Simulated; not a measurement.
**Run report: CaMg2H24Cl6O12, field-gradient calculation (part 1 of 2)**

- system: CaMg2H24Cl6O12 (R-3, 45 atoms in the cell)
- method: DFT, r2SCAN, plane-wave PAW, default files, scalar-relativistic, no spin polarisation

The structure derives from a Materials Project entry. It belongs to a series of runs on one base structure; here: functional r2SCAN.

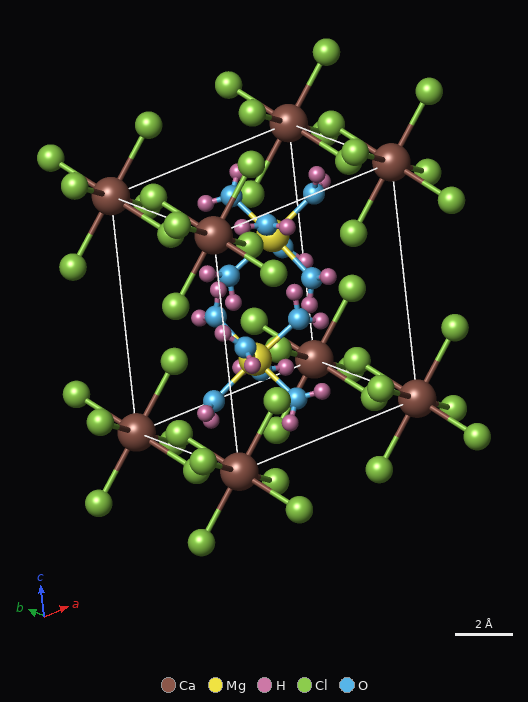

The structure (ball-and-stick view of the cell of the calculation, seen slightly off an axis).

## Input
```yaml
crystal:
  lattice:
    - [5.1265312564, 2.9598042009, 5.9239030403]
    - [-5.1265312564, 2.9598042009, 5.9239030403]
    - [0.0, -5.9196084018, 5.9239030403]
  atoms:
    - { symbol: Ca, position: [0.0, 0.0, 0.0] }
    - { symbol: Mg, position: [0.677335, 0.677335, 0.677335] }
    - { symbol: Mg, position: [0.322665, 0.322665, 0.322665] }
    - { symbol: H, position: [0.836239, 0.941139, 0.610744] }
    - { symbol: H, position: [0.610744, 0.836239, 0.941139] }
    - { symbol: H, position: [0.941139, 0.610744, 0.836239] }
    - { symbol: H, position: [0.163761, 0.058861, 0.389256] }
    - { symbol: H, position: [0.389256, 0.163761, 0.058861] }
    - { symbol: H, position: [0.058861, 0.389256, 0.163761] }
    - { symbol: H, position: [0.921178, 0.838298, 0.465436] }
    - { symbol: H, position: [0.465436, 0.921178, 0.838298] }
    - { symbol: H, position: [0.838298, 0.465436, 0.921178] }
    - { symbol: H, position: [0.078822, 0.161702, 0.534564] }
    - { symbol: H, position: [0.534564, 0.078822, 0.161702] }
    - { symbol: H, position: [0.161702, 0.534564, 0.078822] }
    - { symbol: H, position: [0.593902, 0.362798, 0.790802] }
    - { symbol: H, position: [0.790802, 0.593902, 0.362798] }
    - { symbol: H, position: [0.362798, 0.790802, 0.593902] }
    - { symbol: H, position: [0.406098, 0.637202, 0.209198] }
    - { symbol: H, position: [0.209198, 0.406098, 0.637202] }
    - { symbol: H, position: [0.637202, 0.209198, 0.406098] }
    - { symbol: H, position: [0.42509, 0.501567, 0.818688] }
    - { symbol: H, position: [0.818688, 0.42509, 0.501567] }
    - { symbol: H, position: [0.501567, 0.818688, 0.42509] }
    - { symbol: H, position: [0.57491, 0.498433, 0.181312] }
    - { symbol: H, position: [0.181312, 0.57491, 0.498433] }
    - { symbol: H, position: [0.498433, 0.181312, 0.57491] }
    - { symbol: Cl, position: [0.836899, 0.155047, 0.724358] }
    - { symbol: Cl, position: [0.724358, 0.836899, 0.155047] }
    - { symbol: Cl, position: [0.155047, 0.724358, 0.836899] }
    - { symbol: Cl, position: [0.163101, 0.844953, 0.275642] }
    - { symbol: Cl, position: [0.275642, 0.163101, 0.844953] }
    - { symbol: Cl, position: [0.844953, 0.275642, 0.163101] }
    - { symbol: O, position: [0.819572, 0.858308, 0.553893] }
    - { symbol: O, position: [0.553893, 0.819572, 0.858308] }
    - { symbol: O, position: [0.858308, 0.553893, 0.819572] }
    - { symbol: O, position: [0.180428, 0.141692, 0.446107] }
    - { symbol: O, position: [0.446107, 0.180428, 0.141692] }
    - { symbol: O, position: [0.141692, 0.446107, 0.180428] }
    - { symbol: O, position: [0.548023, 0.481646, 0.795861] }
    - { symbol: O, position: [0.795861, 0.548023, 0.481646] }
    - { symbol: O, position: [0.481646, 0.795861, 0.548023] }
    - { symbol: O, position: [0.451977, 0.518354, 0.204139] }
    - { symbol: O, position: [0.204139, 0.451977, 0.518354] }
    - { symbol: O, position: [0.518354, 0.204139, 0.451977] }
kpoints:
  mp_grid: { grid: [3, 3, 3] }
scf:
  occupations: { method: fermi_dirac, width: 0.02 }
hamiltonian:
  xc: r2scan
  pseudopotentials: { kind: paw }
output:
  forces: true
  stress: true
  populations: true
  efg:
    quadrupole_moments_barn: { Ca: -0.0408, Mg: 0.1994, H: 0.00285783, Cl: -0.08112, O: -0.02558 }
    contact_densities: true
```

Run on 1 thread of Arm Neoverse V2, 24 GiB of memory available, shared host.

Run as:
```bash
dft run input.yaml --threads 1 --pin off --max-ram 2560MiB --backend cpu --events-out ev --progress --plain --runs-dir out
```

## The program's output
```
Engine: dft, aarch64-unknown-linux-gnu
Pseudopotentials: kind: paw
Pseudopotential: Ca, paw, valence charge 10, recommended cutoff 500 eV (meta_gga), Ca.paw
Pseudopotential: Mg, paw, valence charge 10, recommended cutoff 500 eV (meta_gga), Mg.paw
Pseudopotential: H, paw, valence charge 1, recommended cutoff 500 eV (meta_gga), H.paw
Pseudopotential: Cl, paw, valence charge 7, recommended cutoff 500 eV (meta_gga), Cl.paw
Pseudopotential: O, paw, valence charge 6, recommended cutoff 500 eV (meta_gga), O.paw
Functional definition: r2SCAN
  parameter k0 = 0.174
  parameter k1 = 0.065
  parameter a1 = 4.9479
  exchange = r2scan_x(k0 = k0, k1 = k1, a1 = a1)
  correlation = r2scan_c
Crystal: 45 atoms, lattice volume = 539.319 Å³
Basis set: ecut = 500 eV, 13701 PW (Γ), exchange–correlation on 256×256×256 points (64 copies of the dense FFT grid, shifted against one another)
Bands: 129, of which v1, the nominal top of the filled ones, is band 84 counted from 1 (83 counted from 0)
Symmetry: 6 space group operations
Space group: R-3 (ITA 148), of the structure as read, at distance tolerance 8.1e-5 Å
k-points: 6 of 27
Non-local potential: Ca, projectors of the file, l = 0: 3, l = 1: 2, l = 2: 2
Non-local potential: Mg, projectors of the file, l = 0: 3, l = 1: 2, l = 2: 1
Non-local potential: H, projectors of the file, l = 0: 2, l = 1: 1
Non-local potential: Cl, projectors of the file, l = 0: 2, l = 1: 2, l = 2: 2
Non-local potential: O, projectors of the file, l = 0: 2, l = 1: 2, l = 2: 1
PAW form: soft (Blöchl's): semilocal exchange-correlation on the pseudo side does not see the compensation charge
PAW frozen core: Ca, regenerated for the run's functional (the file was generated under x = pbe(κ = 0.804, μ = 0.2195149727645171), c = pbe(β = 0.06672455060314922))
PAW frozen core: Mg, regenerated for the run's functional (the file was generated under x = pbe(κ = 0.804, μ = 0.2195149727645171), c = pbe(β = 0.06672455060314922))
PAW frozen core: Cl, regenerated for the run's functional (the file was generated under x = pbe(κ = 0.804, μ = 0.2195149727645171), c = pbe(β = 0.06672455060314922))
PAW frozen core: O, regenerated for the run's functional (the file was generated under x = pbe(κ = 0.804, μ = 0.2195149727645171), c = pbe(β = 0.06672455060314922))
PAW one-centre angular grid: Ca, 302 points (default); XC on 160 Gauss nodes
PAW one-centre angular grid: Mg, 302 points (default); XC on 224 Gauss nodes
PAW one-centre angular grid: H, 302 points (default); XC on 160 Gauss nodes
PAW one-centre angular grid: Cl, 302 points (default); XC on 160 Gauss nodes
PAW one-centre angular grid: O, 302 points (default); XC on 160 Gauss nodes
Initial density: superposition of atomic densities (neutral atoms: chi_scale 0, normalization atom), corrected by the library's trained network
Initial wavefunctions: pseudopotential atomic-orbital guess
Functional: x = r2scan, c = r2scan; τ floored in thin density (d = 2e-4 eV/Å³)
SCF iter   1: F=—  HF=-19410.829624 eV  |F-HF|=—  |Δ(HF+E_count)|=         —  Δρ=4.71e-3  dr2=7.68e-2  dr2_τ=1.66e0  ethr=1.77e-3  ⟨swp⟩=7.2  Hψ=3965  notcnv=0  defer=120
preconditioner: auto → Resta (q_TF=auto, 2.246 Å⁻¹)  ε∞=2.3  [insulator: Δε(μ)=5.609 eV  Ē_g=17.234 eV  σ=0.020 eV  W_gap=1.00  n_scr=94 (ndim 8)  ℏωp=19.6 eV  f_vac=0.112  D(μ)=0.00/eV (n_scr^D=0)  ε∞_Penn≈2.3]
SCF iter   2: F=—  HF=-19410.295901 eV  |F-HF|=—  |Δ(HF+E_count)|=   5.34e-1  Δρ=2.71e-3  dr2=2.06e-2  dr2_τ=1.84e-3  ethr=4.57e-5  ⟨swp⟩=3.0  Hψ=1462  notcnv=0  defer=238
SCF iter   3: F=—  HF=-19410.282604 eV  |F-HF|=—  |Δ(HF+E_count)|=   1.33e-2  Δρ=8.90e-4  dr2=3.69e-3  dr2_τ=5.65e-4  ethr=1.23e-5  ⟨swp⟩=3.0  Hψ=1076  notcnv=0  defer=238
SCF iter   4: F=—  HF=-19410.282282 eV  |F-HF|=—  |Δ(HF+E_count)|=   3.22e-4  Δρ=1.96e-4  dr2=1.89e-4  dr2_τ=3.48e-5  ethr=2.20e-6  ⟨swp⟩=2.0  Hψ=933  notcnv=0  defer=238
SCF iter   5: F=—  HF=-19410.282306 eV  |F-HF|=—  |Δ(HF+E_count)|=   2.34e-5  Δρ=8.40e-5  dr2=2.50e-5  dr2_τ=2.71e-6  ethr=1.13e-7  ⟨swp⟩=2.0  Hψ=949  notcnv=0  defer=238
SCF iter   6: F=—  HF=-19410.282948 eV  |F-HF|=—  |Δ(HF+E_count)|=   6.43e-4  Δρ=1.95e-5  dr2=1.87e-6  dr2_τ=1.74e-7  ethr=1.49e-8  ⟨swp⟩=2.3  Hψ=1185  notcnv=0  defer=238
SCF iter   7: F=—  HF=-19410.282950 eV  |F-HF|=—  |Δ(HF+E_count)|=   1.89e-6  Δρ=8.32e-6  dr2=2.88e-7  dr2_τ=3.77e-8  ethr=1.11e-9  ⟨swp⟩=2.0  Hψ=1027  notcnv=0  defer=238
SCF iter   8: F=-19410.282950 eV  HF=-19410.282950 eV  |F-HF|=1.18e-8  |Δ(HF+E_count)|=   3.81e-8  Δρ=3.12e-6  dr2=3.99e-8  dr2_τ=5.58e-9  ethr=5.95e-11  ⟨swp⟩=16.2  Hψ=5415  notcnv=0
SCF 1 converged in 8 iterations: F = -19410.282950 eV  dr2 = 3.99e-8
  greatest PAW one-centre occupation: 1.000 electrons in one spin orbital (limit 2), on the Mg atom at site 2 (counted from 0), in its partial waves of l = 0
SCF converged after 8 iterations
Free energy (F): -19410.282950 eV
Harris-Foulkes:  -19410.282950 eV  (|F-HF|=1.18e-8)
Internal energy: -19410.282950 eV  (E = F + TS)
E sigma→0 (E₀):  -19410.282950 eV
Fermi energy:    1.815291 eV
--- Per-component energies (eV) ---
  E_band       = -2072.061172
  E_kinetic    = 3832.975050
  E_local      = -14123.973887  (includes V_loc(G=0)·N_el)
  E_nonlocal   = 1035.954408
  E_hartree    = 5129.010745
  E_xc         = -1900.356410
  E_vxc        = -2650.561354  (∫ρ·V_xc dr)
  E_paw        = -7397.718512  (= ΣΔE_a)
  E_vpaw       = -592.036897  (= ΣTr[D̂ρ^β])
  E_aug_tail   = 0.002484  (compensation charges beyond the density's cutoff)
  E_vtau       = 167.557528  (kinetic-family band-sum trace: ∫τ·v_τ [+ j·A + Jᵃ·Aᵃ] dr)
  E_ewald      = -5984.702014
  E_core_change = -1.474813  (= ΣΔE_core)
  E_smearing   = -0.000000  (= −TS)
  E_closure    = 0.000000  (closes the sum)
  Σ components = -19410.282950   (vs F -19410.282950, Δ=0.00e0)
--- Forces (eV/Å), atoms counted from 1 ---
  atom   1  Ca    -0.00000000     0.00000000     0.00000000
  atom   2  Mg     0.00000000     0.00000000    -0.04648442
  atom   3  Mg    -0.00000000    -0.00000000     0.04648442
  atom   4  H      0.15100365     0.04848913    -0.52457764
  atom   5  H     -0.11749465     0.10652843    -0.52457764
  atom   6  H     -0.03350901    -0.15501757    -0.52457764
  atom   7  H     -0.15100365    -0.04848913     0.52457764
  atom   8  H      0.11749465    -0.10652843     0.52457764
  atom   9  H      0.03350901     0.15501757     0.52457764
  atom  10  H     -0.45508611    -0.43667239     0.10759436
  atom  11  H      0.60571244    -0.17577993     0.10759436
  atom  12  H     -0.15062633     0.61245233     0.10759436
  atom  13  H      0.45508611     0.43667239    -0.10759436
  atom  14  H     -0.60571244     0.17577993    -0.10759436
  atom  15  H      0.15062633    -0.61245233    -0.10759436
  atom  16  H     -0.47115921     0.03917448     0.28653879
  atom  17  H      0.20165351    -0.42762308     0.28653879
  atom  18  H      0.26950569     0.38844860     0.28653879
  atom  19  H      0.47115921    -0.03917448    -0.28653879
  atom  20  H     -0.20165351     0.42762308    -0.28653879
  atom  21  H     -0.26950569    -0.38844860    -0.28653879
  atom  22  H      0.46822858     0.17640845     0.30791748
  atom  23  H     -0.38688849     0.31729362     0.30791748
  atom  24  H     -0.08134009    -0.49370207     0.30791748
  atom  25  H     -0.46822858    -0.17640845    -0.30791748
  atom  26  H      0.38688849    -0.31729362    -0.30791748
  atom  27  H      0.08134009     0.49370207    -0.30791748
  atom  28  Cl     0.07437307    -0.05400207     0.03513789
  atom  29  Cl     0.00958063     0.09141000     0.03513789
  atom  30  Cl    -0.08395370    -0.03740793     0.03513789
  atom  31  Cl    -0.07437307     0.05400207    -0.03513789
  atom  32  Cl    -0.00958063    -0.09141000    -0.03513789
  atom  33  Cl     0.08395370     0.03740793    -0.03513789
  atom  34  O      0.29259091     0.32193008     0.39297427
  atom  35  O     -0.42509508     0.09242612     0.39297427
  atom  36  O      0.13250417    -0.41435620     0.39297427
  atom  37  O     -0.29259091    -0.32193008    -0.39297427
  atom  38  O      0.42509508    -0.09242612    -0.39297427
  atom  39  O     -0.13250417     0.41435620    -0.39297427
  atom  40  O      0.00745774    -0.20425684    -0.41450112
  atom  41  O      0.17316274     0.10858701    -0.41450112
  atom  42  O     -0.18062048     0.09566982    -0.41450112
  atom  43  O     -0.00745774     0.20425684     0.41450112
  atom  44  O     -0.17316274    -0.10858701     0.41450112
  atom  45  O      0.18062048    -0.09566982     0.41450112
  max |Σ_I F_I| component: 4.44e-16 eV/Å
--- Stress (GPa, compression-positive) ---
       -2.736780      -0.000001      -0.000000
        0.000001      -2.736780      -0.000000
       -0.000000      -0.000000      -2.846977
  P = ⅓ Tr σ = -2.7735 GPa (-27.735 kbar)
--- PAW observables at the nuclei: V_zz in 10²¹ V/m², potentials from the cell's mean, atoms counted from 1 ---
  atom   1  Ca V_zz =    -0.246964   η = 0.0000   by run symmetry: allowed   C_q = +0.2436 MHz
            electrostatic potential = -2206.694839 V   contact ρ = 41203.088736 e/Å³
  atom   2  Mg V_zz =    -0.325677   η = 0.0000   by run symmetry: allowed   C_q = -1.5702 MHz
            electrostatic potential = -1097.343392 V   contact ρ = 7780.968931 e/Å³
  atom   3  Mg V_zz =    -0.325677   η = 0.0000   by run symmetry: allowed   C_q = -1.5702 MHz
            electrostatic potential = -1097.343392 V   contact ρ = 7780.968931 e/Å³
  atom   4  H  V_zz =    +3.379361   η = 0.1419   by run symmetry: allowed   C_q = +0.2335 MHz
            electrostatic potential = -33.181911 V   contact ρ = 2.795763 e/Å³
  atom   5  H  V_zz =    +3.379361   η = 0.1419   by run symmetry: allowed   C_q = +0.2335 MHz
            electrostatic potential = -33.181911 V   contact ρ = 2.795761 e/Å³
  atom   6  H  V_zz =    +3.379361   η = 0.1419   by run symmetry: allowed   C_q = +0.2335 MHz
            electrostatic potential = -33.181911 V   contact ρ = 2.795761 e/Å³
  atom   7  H  V_zz =    +3.379361   η = 0.1419   by run symmetry: allowed   C_q = +0.2335 MHz
            electrostatic potential = -33.181911 V   contact ρ = 2.795763 e/Å³
  atom   8  H  V_zz =    +3.379361   η = 0.1419   by run symmetry: allowed   C_q = +0.2335 MHz
            electrostatic potential = -33.181911 V   contact ρ = 2.795761 e/Å³
  atom   9  H  V_zz =    +3.379361   η = 0.1419   by run symmetry: allowed   C_q = +0.2335 MHz
            electrostatic potential = -33.181911 V   contact ρ = 2.795761 e/Å³
  atom  10  H  V_zz =    +3.384529   η = 0.1371   by run symmetry: allowed   C_q = +0.2339 MHz
            electrostatic potential = -33.186549 V   contact ρ = 2.796701 e/Å³
  atom  11  H  V_zz =    +3.384529   η = 0.1371   by run symmetry: allowed   C_q = +0.2339 MHz
            electrostatic potential = -33.186549 V   contact ρ = 2.796702 e/Å³
  atom  12  H  V_zz =    +3.384529   η = 0.1371   by run symmetry: allowed   C_q = +0.2339 MHz
            electrostatic potential = -33.186549 V   contact ρ = 2.796704 e/Å³
  atom  13  H  V_zz =    +3.384529   η = 0.1371   by run symmetry: allowed   C_q = +0.2339 MHz
            electrostatic potential = -33.186549 V   contact ρ = 2.796701 e/Å³
  atom  14  H  V_zz =    +3.384529   η = 0.1371   by run symmetry: allowed   C_q = +0.2339 MHz
            electrostatic potential = -33.186549 V   contact ρ = 2.796702 e/Å³
  atom  15  H  V_zz =    +3.384529   η = 0.1371   by run symmetry: allowed   C_q = +0.2339 MHz
            electrostatic potential = -33.186549 V   contact ρ = 2.796704 e/Å³
  atom  16  H  V_zz =    +3.664498   η = 0.1369   by run symmetry: allowed   C_q = +0.2532 MHz
            electrostatic potential = -32.967244 V   contact ρ = 2.835671 e/Å³
  atom  17  H  V_zz =    +3.664498   η = 0.1369   by run symmetry: allowed   C_q = +0.2532 MHz
            electrostatic potential = -32.967244 V   contact ρ = 2.835674 e/Å³
  atom  18  H  V_zz =    +3.664498   η = 0.1369   by run symmetry: allowed   C_q = +0.2532 MHz
            electrostatic potential = -32.967244 V   contact ρ = 2.835675 e/Å³
  atom  19  H  V_zz =    +3.664498   η = 0.1369   by run symmetry: allowed   C_q = +0.2532 MHz
            electrostatic potential = -32.967244 V   contact ρ = 2.835671 e/Å³
  atom  20  H  V_zz =    +3.664498   η = 0.1369   by run symmetry: allowed   C_q = +0.2532 MHz
            electrostatic potential = -32.967244 V   contact ρ = 2.835674 e/Å³
  atom  21  H  V_zz =    +3.664498   η = 0.1369   by run symmetry: allowed   C_q = +0.2532 MHz
            electrostatic potential = -32.967244 V   contact ρ = 2.835675 e/Å³
  atom  22  H  V_zz =    +3.826411   η = 0.1275   by run symmetry: allowed   C_q = +0.2644 MHz
            electrostatic potential = -32.946518 V   contact ρ = 2.873015 e/Å³
  atom  23  H  V_zz =    +3.826411   η = 0.1275   by run symmetry: allowed   C_q = +0.2644 MHz
            electrostatic potential = -32.946518 V   contact ρ = 2.873013 e/Å³
  atom  24  H  V_zz =    +3.826411   η = 0.1275   by run symmetry: allowed   C_q = +0.2644 MHz
            electrostatic potential = -32.946518 V   contact ρ = 2.873015 e/Å³
  atom  25  H  V_zz =    +3.826411   η = 0.1275   by run symmetry: allowed   C_q = +0.2644 MHz
            electrostatic potential = -32.946518 V   contact ρ = 2.873015 e/Å³
  atom  26  H  V_zz =    +3.826411   η = 0.1275   by run symmetry: allowed   C_q = +0.2644 MHz
            electrostatic potential = -32.946518 V   contact ρ = 2.873013 e/Å³
  atom  27  H  V_zz =    +3.826411   η = 0.1275   by run symmetry: allowed   C_q = +0.2644 MHz
```

Cost: the run behind this (45 atoms in its input) needed 96 s (wall time) on one thread of Arm Neoverse V2. The machine was shared with other jobs. The program was a development build.
